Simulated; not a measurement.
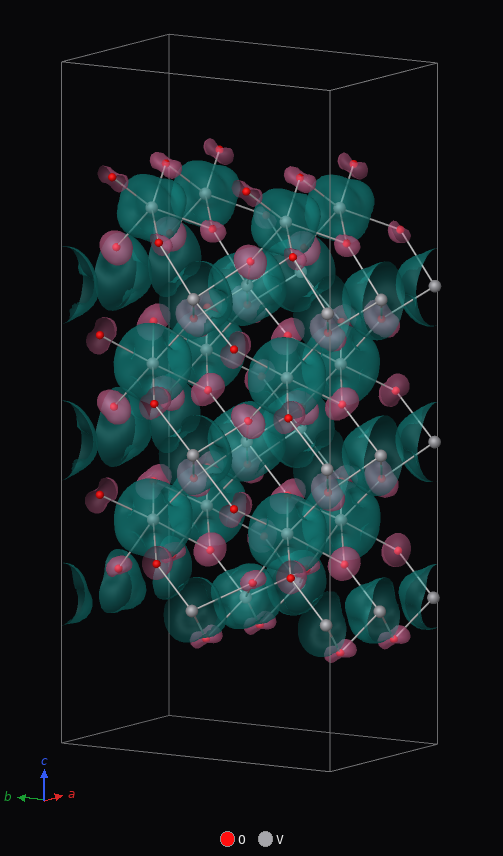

Figure 1: VO2 (slab). Isosurfaces of the spin density at +0.04 (teal) and −0.04 e/Å³ (pink), seen at an oblique angle. Sticks mark near contacts.

Spin-polarised.

Method: DFT PBE, scalar-relativistic, plane waves, PAW.

Question: Where is the spin, and how is it ordered?

Answer: The largest spin moments sit on V: +1.0 μB (×4) and +0.5 μB (×2) in one cell of 18 atoms, with smaller moments on other sites: O (up to −0.05 μB): parallel main moments (a ferromagnetic arrangement) in this solution. The cell of the calculation (18 atoms) carries 6.0 μB of net spin moment.

The PBE relaxation behind this (18 atoms in its input) took 25 min on 2 threads of Intel Xeon Platinum 8488C (Sapphire Rapids), with a peak memory of 1.9 GiB. The host was shared, so the time is rough. The program was a development build.
